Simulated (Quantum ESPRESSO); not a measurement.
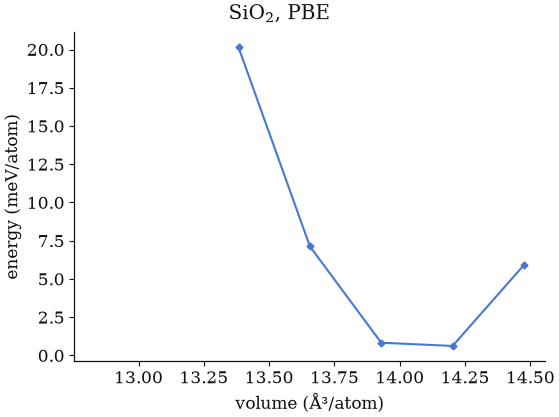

Plotted: energy against volume for SiO₂, space group P6_222 (No. 180).

Cell as given: a = 5.061 Å, b = 5.061 Å, c = 5.541 Å, α = 90.00°, β = 90.00°, γ = 120.00°; 9 atoms.

Calculation (Quantum ESPRESSO 7.5): plane-wave DFT, no spin polarisation; energies at scaled volumes of the given cell, shape and fractions fixed, counted from the fit's minimum, third-order Birch-Murnaghan fit. Level: PBE.

- k mesh: 6×6×5
- occupations: Fermi–Dirac
- smearing width: 0.05 eV
- potentials: SSSP 1.3 efficiency PBE
- wave cutoff: 748.3 eV
- density cutoff: 5987 eV

The points at volume 12.84 Å³/atom and 13.11 Å³/atom are left out of the plot. What values does the calculation give there?

| volume (Å³/atom) | energy (meV/atom) |
| --- | --- |
| 12.84 | 69.15 |
| 13.11 | 40.55 |

Keep in mind: the atomic fractions, and in a volume scan the shape, are frozen while scaling, which makes layered, chain and framework solids too stiff.

The PBE equation of state behind this (9 atoms in its input) took 14 min of wall time on one thread of Arm Neoverse V1. Launch command: `OMP_NUM_THREADS=1 pw.x -in pw.in > pw.out`. The host was shared, so the time is rough.
